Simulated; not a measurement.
**Single-point calculation, with input and output: BaCd**

BaCd (Pm-3m, 2 atoms in the cell), computed with DFT PBE, scalar-relativistic, plane waves, PAW, no spin polarisation.

The structure derives from a Materials Project entry. It belongs to a series of runs on one base structure; here: as before, with the keys of group sym set back to the reference's. Figures and captions count atoms from 1; the log counts them from 0 in places.

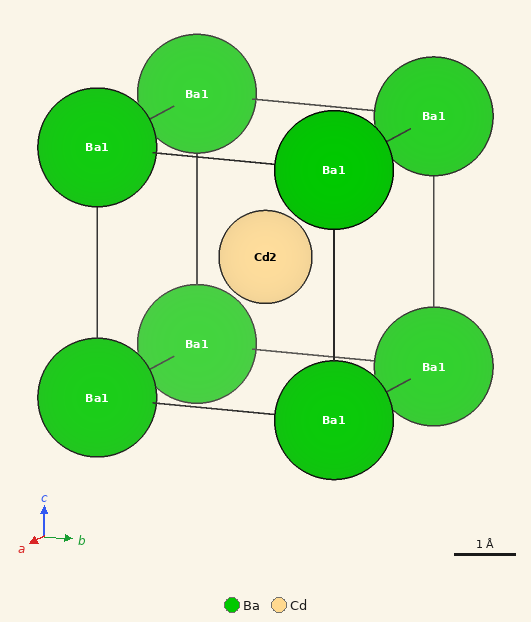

The input geometry (spheres-only view of the cell of the calculation, seen slightly off an axis; atoms are numbered from 1 in the order of the input).

### The input
```yaml
crystal:
  lattice:
    - [4.2519734, 0.0, 0.0]
    - [0.0, 4.2519734, 0.0]
    - [0.0, 0.0, 4.2519734]
  atoms:
    - { symbol: Ba, position: [0.0, 0.0, 0.0] }
    - { symbol: Cd, position: [0.5, 0.5, 0.5] }
basis:
  ecutwfc: 420
kpoints:
  mp_grid: { grid: [2, 2, 2] }
hamiltonian:
  xc: pbe
scf:
  occupations: { method: fermi_dirac, width: "1000 K" }
output:
  forces: true
  stress: true
  eigenvalues: true
```

Machine: 1 thread of an x86-64 CPU, shared host.

Launched with:
```bash
dft run input.yaml --threads 1 --pin off --max-ram 1331MiB --backend cpu --events-out ev --progress --plain --runs-dir out
```

### Log
```
Engine: dft, x86_64-unknown-linux-gnu
Pseudopotentials: kind: paw
Pseudopotential: Ba, paw, valence charge 10, recommended cutoff 420 eV (normal), Ba.paw
Pseudopotential: Cd, paw, valence charge 20, recommended cutoff 420 eV (normal), Cd.paw
Functional definition: PBE
  parameter kappa = 0.804
  parameter beta = 0.06672455060314922
  exchange = pbe_x(kappa = kappa, mu = beta*pi^2/3)
  correlation = pbe_c(beta = beta)
Crystal: 2 atoms, lattice volume = 76.873 Å³
Basis set: ecut = 420 eV, 1503 PW (Γ), exchange–correlation on 60×60×60 points (8 copies of the dense FFT grid, shifted against one another)
Bands: 19, of which v1, the nominal top of the filled ones, is band 15 counted from 1 (14 counted from 0)
Symmetry: 48 space group operations
Space group: Pm-3m (ITA 221), of the structure as read, at distance tolerance 4.3e-5 Å
k-points: 4 of 8
Non-local potential: Ba, projectors of the file, l = 0: 3, l = 1: 2, l = 2: 2, l = 3: 2
Non-local potential: Cd, projectors of the file, l = 0: 3, l = 1: 2, l = 2: 2, l = 3: 1
PAW form: soft (Blöchl's): semilocal exchange-correlation on the pseudo side does not see the compensation charge
PAW one-centre angular grid: Ba, 194 points (default); XC on 64 Gauss nodes
PAW one-centre angular grid: Cd, 590 points (default); XC on 64 Gauss nodes
Initial density: superposition of atomic densities (neutral atoms: chi_scale 0, normalization atom), corrected by the library's trained network
Initial wavefunctions: pseudopotential atomic-orbital guess
Functional: x = pbe(κ = 0.804, μ = 0.2195149727645171), c = pbe(β = 0.06672455060314922)
SCF iter   1: F=—  HF=-14205.112930 eV  |F-HF|=—  |Δ(HF+E_count)|=         —  Δρ=3.47e-3  dr2=3.32e-2  ethr=1.77e-3  ⟨swp⟩=7.0  Hψ=388  notcnv=0
preconditioner: auto → Resta (q_TF=auto, 2.332 Å⁻¹)  ε∞=3.9  [insulator: Δε(μ)=1.586 eV  Ē_g=11.172 eV  σ=0.086 eV  W_gap=0.69  n_scr=18 (ndim 8)  ℏωp=18.9 eV  f_vac=0.000  D(μ)=4.15/eV (n_scr^D=32)  ε∞_Penn≈3.9]
SCF iter   2: F=—  HF=-14205.103997 eV  |F-HF|=—  |Δ(HF+E_count)|=   8.93e-3  Δρ=1.98e-3  dr2=8.32e-3  ethr=1.11e-4  ⟨swp⟩=2.2  Hψ=153  notcnv=0
SCF iter   3: F=—  HF=-14205.101447 eV  |F-HF|=—  |Δ(HF+E_count)|=   2.55e-3  Δρ=5.82e-4  dr2=2.13e-4  ethr=2.77e-5  ⟨swp⟩=2.0  Hψ=106  notcnv=0
SCF iter   4: F=—  HF=-14205.101394 eV  |F-HF|=—  |Δ(HF+E_count)|=   5.37e-5  Δρ=1.65e-4  dr2=1.70e-5  ethr=7.11e-7  ⟨swp⟩=2.0  Hψ=136  notcnv=0
SCF iter   5: F=—  HF=-14205.101384 eV  |F-HF|=—  |Δ(HF+E_count)|=   9.79e-6  Δρ=3.79e-5  dr2=1.08e-6  ethr=5.67e-8  ⟨swp⟩=2.0  Hψ=140  notcnv=0
SCF iter   6: F=-14205.101384 eV  HF=-14205.101384 eV  |F-HF|=2.52e-8  |Δ(HF+E_count)|=   5.46e-7  Δρ=6.31e-6  dr2=3.28e-8  ethr=3.33e-10  ⟨swp⟩=7.5  Hψ=412  notcnv=0
SCF 1 converged in 6 iterations: F = -14205.101384 eV  dr2 = 3.28e-8
  greatest PAW one-centre occupation: 1.000 electrons in one spin orbital (limit 2), on the Cd atom at site 1 (counted from 0), in its partial waves of l = 0
SCF converged after 6 iterations
Free energy (F): -14205.101384 eV
Harris-Foulkes:  -14205.101384 eV  (|F-HF|=2.52e-8)
Internal energy: -14205.002326 eV  (E = F + TS)
E sigma→0 (E₀):  -14205.051855 eV
Entropy (-TS):   -0.099059 eV (-49.529 meV/atom)
Fermi energy:    9.296803 eV
--- Per-component energies (eV) ---
  E_band       = -553.097433
  E_kinetic    = 672.632027
  E_local      = -4353.206327  (includes V_loc(G=0)·N_el)
  E_nonlocal   = 87.772970
  E_hartree    = 1985.054993
  E_xc         = -344.727539
  E_vxc        = -357.128074  (∫ρ·V_xc dr)
  E_paw        = -9307.181205  (= ΣΔE_a)
  E_vpaw       = -573.282256  (= ΣTr[D̂ρ^β])
  E_aug_tail   = 0.000012  (compensation charges beyond the density's cutoff)
  E_ewald      = -2945.347256
  E_smearing   = -0.099059  (= −TS)
  E_closure    = -0.000000  (closes the sum)
  Σ components = -14205.101384   (vs F -14205.101384, Δ=0.00e0)
--- Forces (eV/Å), atoms counted from 1 ---
  atom   1  Ba    -0.00000000     0.00000000     0.00000000
  atom   2  Cd     0.00000000    -0.00000000     0.00000000
  max |Σ_I F_I| component: 3.72e-24 eV/Å
--- Stress (GPa, compression-positive) ---
       -0.523891      -0.000000       0.000000
       -0.000000      -0.523891       0.000000
        0.000000       0.000000      -0.523891
  P = ⅓ Tr σ = -0.5239 GPa (-5.239 kbar)
--- Band table (eV) ---
  k-point 0: bands = ["-93.6851", "-54.7266", "-54.7266", "-54.7266", "-19.7470", "-4.7787", "-4.7787", "-4.7787", "0.3908", "0.3908", "0.4755", "0.4755", "0.4755", "3.7806", "9.4351", "9.4351", "12.3371", "12.3371", "12.3371"]
  k-point 1: bands = ["-93.6851", "-54.7268", "-54.7266", "-54.7266", "-19.7205", "-5.2169", "-4.7475", "-4.7475", "0.4081", "0.4767", "0.4767", "0.4828", "0.5169", "5.7612", "6.9524", "9.8191", "10.4089", "10.4089", "13.3350"]
  k-point 2: bands = ["-93.6851", "-54.7268", "-54.7268", "-54.7266", "-19.6955", "-5.1314", "-5.1314", "-4.6989", "0.3907", "0.4326", "0.4326", "0.4488", "0.5722", "5.5462", "9.3813", "9.3813", "9.7200", "11.8413", "11.8413"]
  k-point 3: bands = ["-93.6851", "-54.7267", "-54.7267", "-54.7267", "-19.6707", "-5.0889", "-5.0889", "-5.0889", "0.4711", "0.4711", "0.4711", "0.5749", "0.5749", "7.4614", "7.7743", "7.7743", "7.7743", "13.7607", "13.7607"]
```

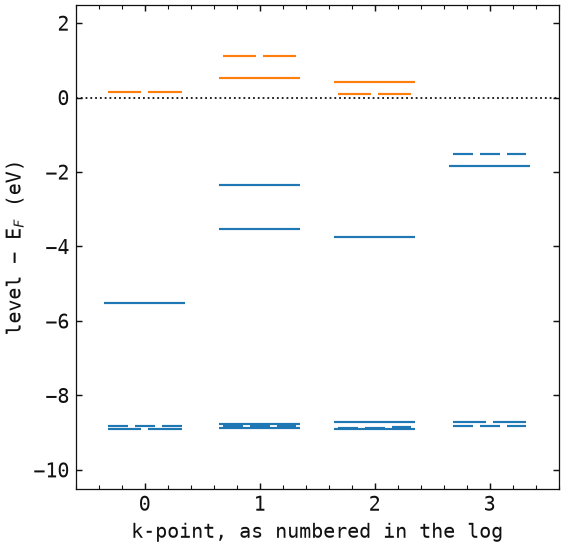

Kohn–Sham levels near the Fermi level (dotted) at the few k-points that the log prints; levels within 0.02 eV of each other stand side by side. The system is metallic on the full mesh.

### Results in brief

```tsv
quantity	value
outcome	converged
space group (tolerance 0.01 Å)	Pm-3m (221)
electrons treated	30
free energy	−14205.1014 eV
Fermi energy	9.297 eV
gap on the k-point mesh	none (metallic)
pressure	−0.52 GPa
largest force (length of the vector)	under 0.001 eV/Å
wall time	2.9 s
peak memory	0.31 GiB
```

The k-point mesh is coarse (a preliminary or cheap run), so energies and forces are approximate.
